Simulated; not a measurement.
# Calculations on Ga₂AsP and related structures

## 1. Relaxation

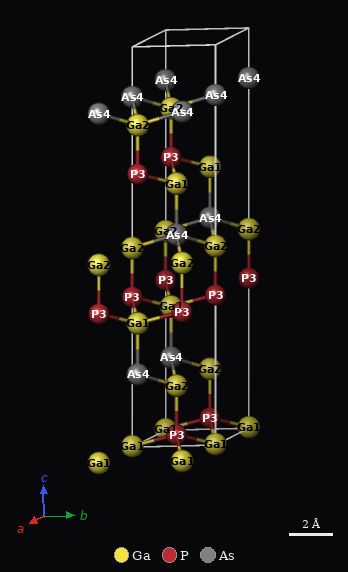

Starting structure of solid Ga2AsP (set up in R3m). A ball-and-stick model of the conventional cell (3 times the calculation's cell), repeated 2 × 1 × 1 with one cell outlined, seen slightly off an axis. Lengths and directions refer to the drawn axes.

Level of theory: DFT PBE, scalar-relativistic, plane waves, PAW.

The input:
```yaml
crystal:
  lattice:
    - [1.965109438, 1.134556463, 6.4172648725]
    - [-1.965109438, 1.134556463, 6.4172648725]
    - [0.0, -2.2691129261, 6.4172648725]
  atoms:
    - { symbol: Ga, position: [0.9975557, 0.9975557, 0.9975557] }
    - { symbol: Ga, position: [0.50249104, 0.50249104, 0.50249104] }
    - { symbol: P, position: [0.62501978, 0.62501978, 0.62501978] }
    - { symbol: As, position: [0.12493347, 0.12493347, 0.12493347] }
basis:
  ecutwfc: 420
kpoints:
  mp_grid: { grid: [12, 12, 12] }
hamiltonian:
  xc: pbe
scf:
  occupations: { method: gaussian, width: 0.02 }
output:
  forces: true
  stress: true
  eigenvalues: true
relax:
  adjacent_minimum: "off"
  f_tol: 0.005
  max_steps: 80
  cell: { stress_tol: 0.05 }
```

Launched with:
```bash
dft run input.yaml --threads 4 --pin off --max-ram 9216MiB --backend cpu --events-out ev --progress --plain --runs-dir out
```

What does the optimiser find from here?

Answer. Over 3 accepted moves (4 points after the start) the energy falls by 6.3 meV per atom. Largest force component: 0.038 eV/Å at the start, 0.0032 eV/Å at the end. The pressure goes from 2.66 to 0.00 GPa. At 1 point the geometry stayed and the basis and grid were re-selected for the new cell (energy shift of 0.2 meV per atom at most each time). No atom moves by more than 0.005 Å relative to the cell. The volume changes by +3.6 %, with a = b 3.930 → 3.976 Å (+1.2 %), c 19.252 → 19.494 Å (+1.3 %). Some distances before and after: Ga1–As4 2.452 → 2.483 Å, Ga2–As4 2.424 → 2.454 Å, Ga1–P3 2.391 → 2.419 Å, Ga2–P3 2.359 → 2.386 Å. The space group stays R3m (No. 160).

After the run, drawn alike:

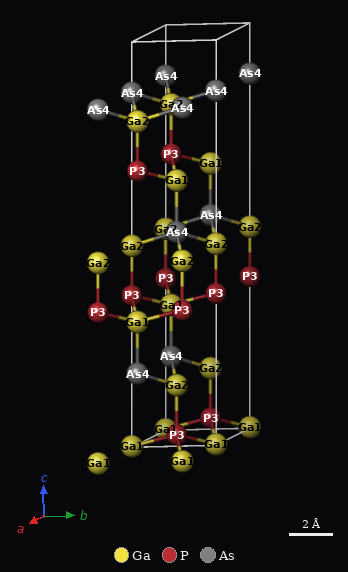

## 2. Relaxation

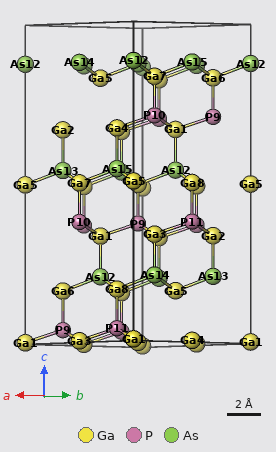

A defect cell of composition Ga$_{8}$As$_{4}$P$_{3}$ (cell charge +3), before the relaxation. The picture is a ball-and-stick view of the conventional cell (3 times the calculation's cell) (origin shifted), seen from a free direction. Lengths and directions refer to the drawn axes.

Case: P vacancy, atoms relaxed.

Level of theory: DFT PBE, scalar-relativistic, plane waves, PAW.

Input file:
```yaml
crystal:
  lattice:
    - [3.9763283417, -6.8872027154, 0.0]
    - [-3.9763283417, -6.8872027154, 0.0]
    - [0.0, -4.5914684769, -6.4980656026]
  atoms:
    - { symbol: Ga, position: [0.4974648974, 0.4974648974, 0.0076053079] }
    - { symbol: Ga, position: [0.9974648974, 0.4974648974, 0.0076053079] }
    - { symbol: Ga, position: [0.4974648974, 0.9974648974, 0.0076053079] }
    - { symbol: Ga, position: [0.9974648974, 0.9974648974, 0.0076053079] }
    - { symbol: Ga, position: [0.0026352228, 0.0026352228, 0.4920943316] }
    - { symbol: Ga, position: [0.5026352228, 0.0026352228, 0.4920943316] }
    - { symbol: Ga, position: [0.0026352228, 0.5026352228, 0.4920943316] }
    - { symbol: Ga, position: [0.5026352228, 0.5026352228, 0.4920943316] }
    - { symbol: P, position: [0.6250471332, 0.1250471332, 0.1248586003] }
    - { symbol: P, position: [0.1250471332, 0.6250471332, 0.1248586003] }
    - { symbol: P, position: [0.6250471332, 0.6250471332, 0.1248586003] }
    - { symbol: As, position: [0.6248527366, 0.6248527366, 0.6254417902] }
    - { symbol: As, position: [0.1248527366, 0.6248527366, 0.6254417902] }
    - { symbol: As, position: [0.6248527366, 0.1248527366, 0.6254417902] }
    - { symbol: As, position: [0.1248527366, 0.1248527366, 0.6254417902] }
total_charge: 3
basis:
  ecutwfc: 420
kpoints:
  mp_grid: { grid: [3, 3, 4] }
hamiltonian:
  xc: pbe
scf:
  occupations: { method: gaussian, width: 0.05 }
output:
  forces: true
  stress: true
  eigenvalues: true
  write_density: true
  write_potential: true
  elf: true
  volumetric_format: npy
relax:
  adjacent_minimum: "off"
  f_tol: 0.02
  max_steps: 50
```

Command:
```bash
dft run input.yaml --threads 4 --pin off --max-ram 9216MiB --backend cpu --events-out ev --progress --plain --runs-dir out
```

> Where does the relaxation end?

The atom that moves furthest is Ga5 (0.39 Å along +c). Largest moves by element: Ga 0.39 Å, As 0.10 Å, P 0.06 Å. The cell stays as it was. Some distances before and after: Ga1–As12 2.483 → 2.412 Å, Ga2–P10 2.419 → 2.359 Å, Ga6–As12 2.454 → 2.398 Å, Ga2–As13 2.483 → 2.438 Å. Among the angles between lasting bonds that change: Ga4–As15–Ga5 110.7° → 89.9°, Ga2–P10–Ga4 110.6° → 91.0°, As13–Ga5–As14 108.2° → 116.9°. Over 6 geometry steps the energy falls by 0.820 eV per cell of the calculation. Largest force component: 0.9 eV/Å at the start, 0.0042 eV/Å at the end.

The end point in the same view:

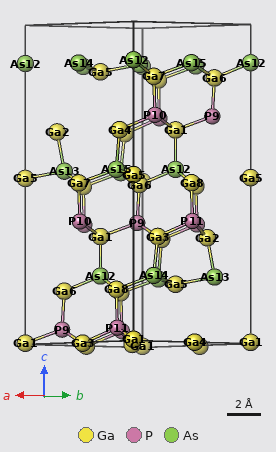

Limits of the set-up: the periodic images lie only 8.0 Å apart, so the values are limited by the cell's size; the cell is charged, on a uniform background, and energies carry no finite-size correction.

## 3. Path

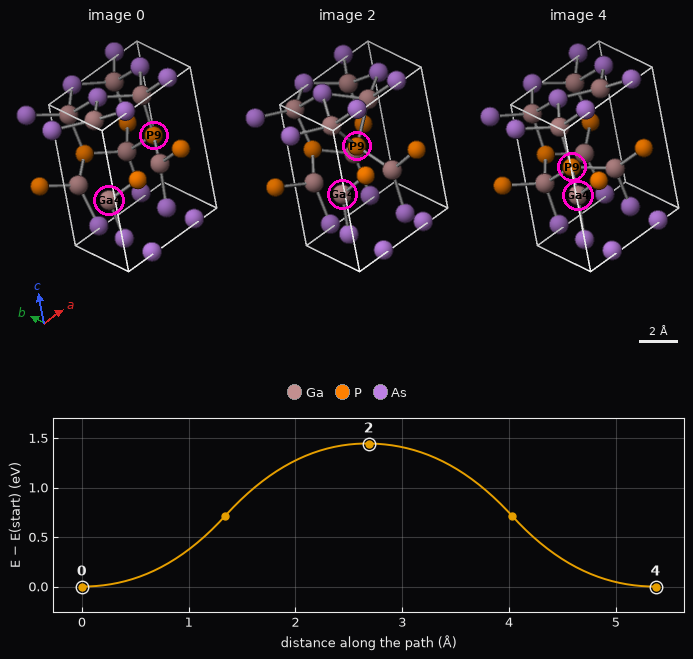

A search for the minimum-energy path of a defect cell of composition Ga$_{8}$As$_{4}$P$_{3}$ (cell charge +3) with a P vacancy (15 atoms in the cell) by the nudged elastic band. Images are numbered from 0 (start) to 4 (end). A ball-and-stick model of the reduced simulation cell (origin moved), seen slightly off an axis. The atoms that move most are ringed. Lengths and directions refer to the drawn axes. Bonds to atoms that aren't drawn are left out.

Method: DFT PBE, scalar-relativistic, plane waves, PAW. Settings: plane-wave cutoff 420 eV; k-point mesh 3 × 3 × 4; Gaussian smearing 0.05 eV; 3 movable images; no climbing image; force threshold 0.05 eV/Å; iteration limit 60.

### Describe the mechanism and the energy profile.

The two ends have the same energy, and the highest point, image 2, lies 1.45 eV above the start. A P atom travels furthest, 3.98 Å from end to end, along −a, on a path that bends up to 0.41 Å away from the straight line. At the highest image its nearest neighbour (Ga) is 2.39 Å away, against 2.35 Å at the start, and the surrounding atoms stand up to 0.49 Å off the mean of their end positions. The band converged in 9 iterations. The largest component of the band force went from 18 to 0.034 eV/Å. No image climbed, so unless symmetry puts the highest image on the saddle point, the true maximum along this path can be higher.

Limits of the set-up: the periodic images lie only 8.0 Å apart, so the values are limited by the cell's size; the cell is charged, on a uniform background, and energies carry no finite-size correction.

Wall times with 15 atoms in the input, where recorded: PBE relaxation, 2.2 min; PBE path search, 13 min. They ran on 4 threads of Intel Xeon Platinum 8259CL (Skylake/Cascade Lake). Each time covers all that its run computed. The hosts were shared with other jobs. The program was a development build.
